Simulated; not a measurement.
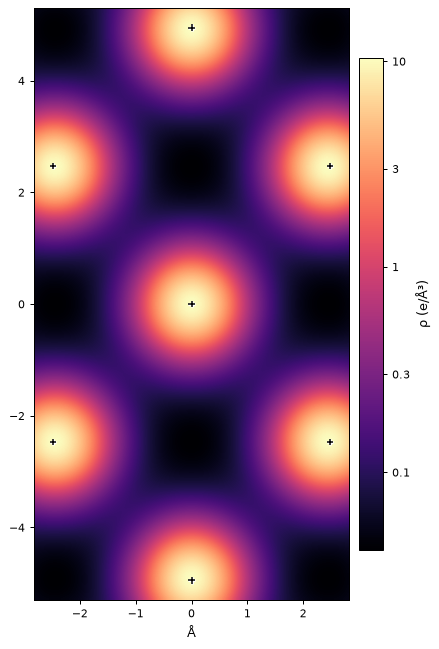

The valence charge density (pseudo) on a plane through atoms (crosses mark nuclei in the plane).

All numbers below come from Kohn-Sham DFT of a periodic cell, PBE0, built-in PAW.

Candidates:
A. Pb, a = 4.95 Å, b = 4.95 Å, c = 4.95 Å, α = 90.00°, β = 90.00°, γ = 90.00°. Space group Fm-3m.
B. Hf, a = 3.56 Å, b = 3.56 Å, c = 3.56 Å, α = 90.00°, β = 90.00°, γ = 90.00°. Space group Im-3m; computed pressure about 2 GPa in this cell.
C. Sn, a = 3.79 Å, b = 3.79 Å, c = 3.79 Å, α = 90.00°, β = 90.00°, γ = 90.00°. Space group Im-3m; a cell that goes back to a database of computed crystals (as listed there, or changed since), not necessarily the ambient phase.

Question: Which system is this?

Answer: Candidate A: Pb on the (010) plane of the conventional cell, which holds Pb. Pb–Pb (3.50 Å): ρ is about 0.12 e/Å³ halfway.

Time and hardware: 3 timed runs behind this (PBE0 single point) took 12 to 29 s of wall time each, on 2 threads of various AMD EPYC and Intel Xeon processors, plus one NVIDIA H100 GPU for one of the runs. The hosts were shared with other jobs. The program was a development build.
